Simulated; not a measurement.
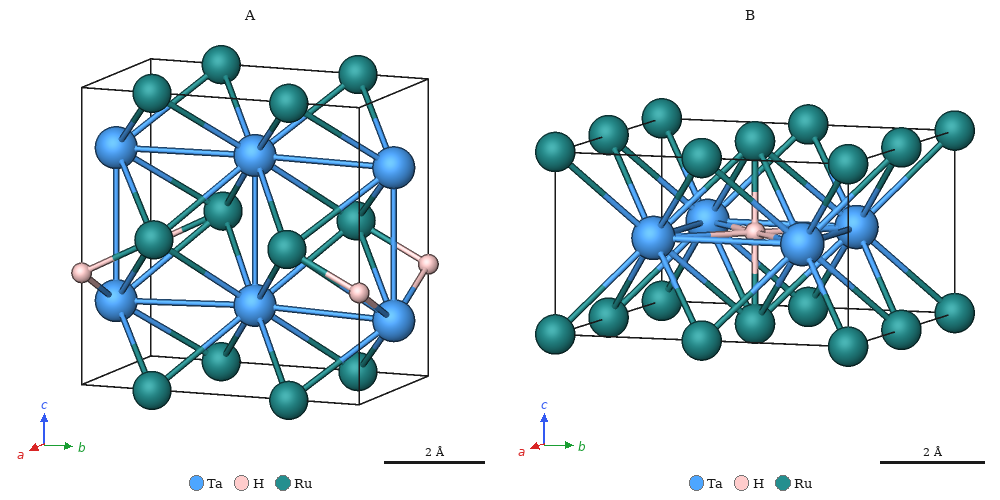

Two structures of Ta₄HRu₄, each relaxed to rest (conventional cells in solid outline, small ones repeated, not to one scale). Method: DFT PBE, scalar-relativistic, plane waves, PAW, without spin polarisation.

Question: Name structures A and B.

Answer: A: 9 atoms a cell on a primitive orthorhombic lattice, Pmm2. B: 9 atoms a cell on a primitive tetragonal lattice, P4/mmm.

Question: Which has the lower energy, and by how much?

Answer: B is lower, by 33 meV/atom at this level of theory (energies at zero smearing). Volumes: A 14.5, B 14.5 Å³/atom.

Cost: of two timed runs behind this (PBE cell relaxation), the shorter took 52 s of wall time and the longer 1.8 min, on 2 threads of Intel Xeon Platinum 8488C (Sapphire Rapids). Shared hosts; development build.
